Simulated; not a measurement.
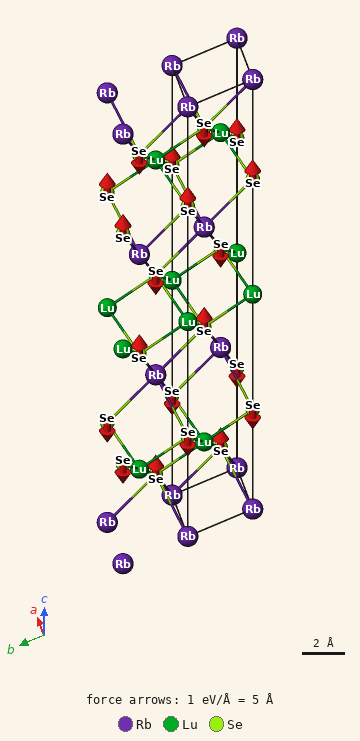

A changed version of a crystal of RbLuSe$_{2}$ (set up in R-3m), with the computed forces as red arrows. Besides, the cell is strained by +1.0 % along c and none across it (volume +1.0 %). Style: ball-and-stick. Shown: the conventional cell (3 times the calculation's cell), repeated 1 × 2 × 1 with one cell outlined, from a free direction. Lengths and directions refer to the drawn axes.

Level of theory: DFT, PBEsol, PAW with the program's default frozen-core files, scalar-relativistic. Set-up: plane-wave cutoff 420 eV; k-point mesh 7 × 7 × 7; occupations fermi dirac; smearing width 0.03 eV; no spin polarisation.

**Describe the distortion and the response.**

The atoms keep their fractional coordinates. No relaxation follows. Energy change: +2.5 meV per atom. Pressure: −1.1 GPa before, −1.6 GPa after. The principal stresses (compression positive) are −1.8 GPa along c and −1.5 GPa across it. The largest forces, 0.22 eV/Å, act on 2 Se atoms of the calculation's cell. The gap on the k-mesh stays at 1.86 eV. Some distances before and after: Rb–Se 3.381 → 3.398 Å, Lu–Se 2.837 → 2.845 Å. The space group stays R-3m (No. 166).

Cost: of two timed runs behind this (inputs of 4 atoms), the shorter took 22 s of wall time and the longer 55 s, on one thread of Arm Neoverse V1. Launch command: `dft run input.yaml --threads 1 --pin off --max-ram 4096MiB --backend cpu --events-out ev --progress --plain --runs-dir out`. The hosts were shared with other jobs. The program was a development build.
